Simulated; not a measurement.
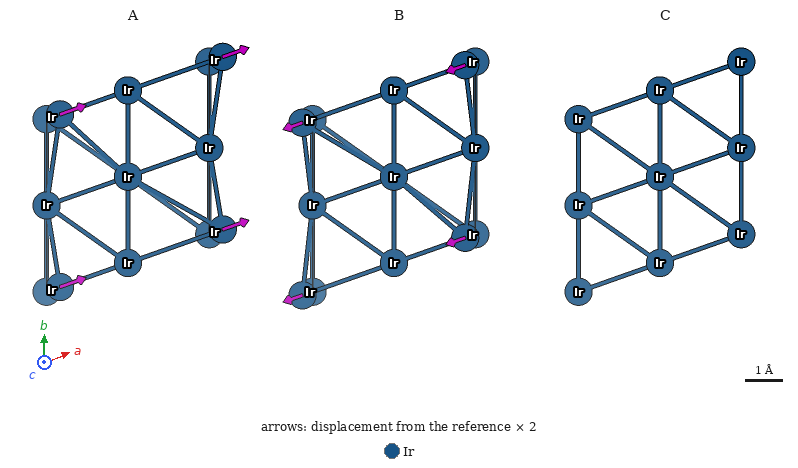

A scan of solid Ir (Fm-3m): an Ir atom (one in each cell of 8 atoms) is moved towards the nearest copy of atom 2 (Ir) at 2.715 Å, all else fixed. A ball-and-stick model of the cell of the calculation, seen along the c axis. Purple arrows: displacements from the reference.

The calculation used an electronic-structure code, DFT PBE, scalar-relativistic, plane waves, PAW. Settings: plane-wave cutoff 420 eV; k-point mesh 12 × 12 × 12; occupations gaussian; smearing width 0.15 eV; no spin polarisation. Energies (free energies at the smearing named) are counted from the cell as listed in its source, which wasn't relaxed.

Question: Order these geometries by energy, lowest first.

Answer: Lowest first: C (the displacement 0.00 Å, 0 meV/cell), B (the displacement 0.3375 Å, 998 meV/cell), A (the displacement −0.45 Å, 1940 meV/cell). Over the whole scan: the lowest computed point lies at the displacement 0.00 Å (0 meV/cell). A fit over the points gives a curvature at zero of about 16 eV/Å². The well is symmetric. At the highest point the shortest interatomic distance is 2.27 Å, against 2.71 Å in the reference. The distortion takes the space group from Fm-3m to Imm2.

Time and hardware: 9 of the runs behind this (PBE single point; inputs of 8 atoms) took 13 to 82 s of wall time each (median 53 s), on 2 threads of Arm Neoverse V2 or Intel Xeon Platinum 8488C (Sapphire Rapids). The hosts were shared with other jobs. The program was a development build.
